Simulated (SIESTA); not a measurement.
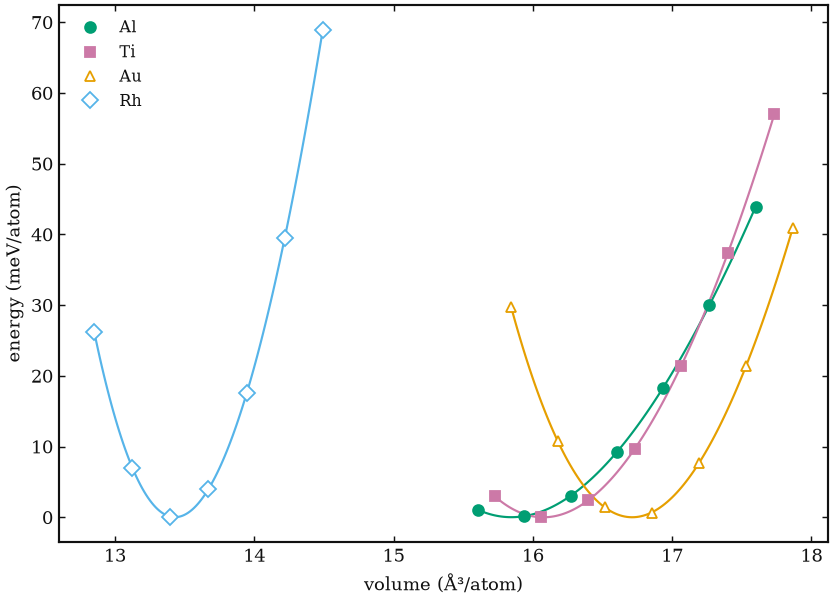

Plotted: energy against volume, with one curve for each element, for Al, Au, Rh and Ti (all in space group Fm-3m (No. 225)).

Method: DFT in numerical atomic orbitals with pseudopotentials, no spin polarisation; energies at scaled volumes of the given cell, shape and fractions fixed, counted from the fit's minimum, third-order Birch-Murnaghan fit (SIESTA 5.4.2). Level: LDA.

- occupations: Fermi–Dirac
- smearing width: 0.05 eV
- potentials: PseudoDojo 0.4 standard, converted to PSML, two zetas on semicore shells

Settings that differ: Al: k mesh 11×11×11; Ti: k mesh 11×11×11; Au: k mesh 11×11×11; Rh: k mesh 12×12×12.

Question: Order the curves by fitted equilibrium volume, smallest first.

Answer: Rh 13.431, Al 15.846, Ti 16.075, Au 16.713 Å³/atom.

Question: Order the curves by fitted bulk modulus, smallest first.

Answer: Al 89.7, Ti 122.3, Au 189.0, Rh 307.0 GPa.

Note: mulliken charges mean little with such far-reaching orbitals; short basis over semicore shells (Au); spin-orbit coupling left out, heavy elements (Au).

Cost: 4 timed runs behind this (LDA equation of state) needed 1.7 to 4.3 min of wall time each, on one thread of Arm Neoverse V1 or Arm Neoverse V2. The hosts were shared, so the times are rough.
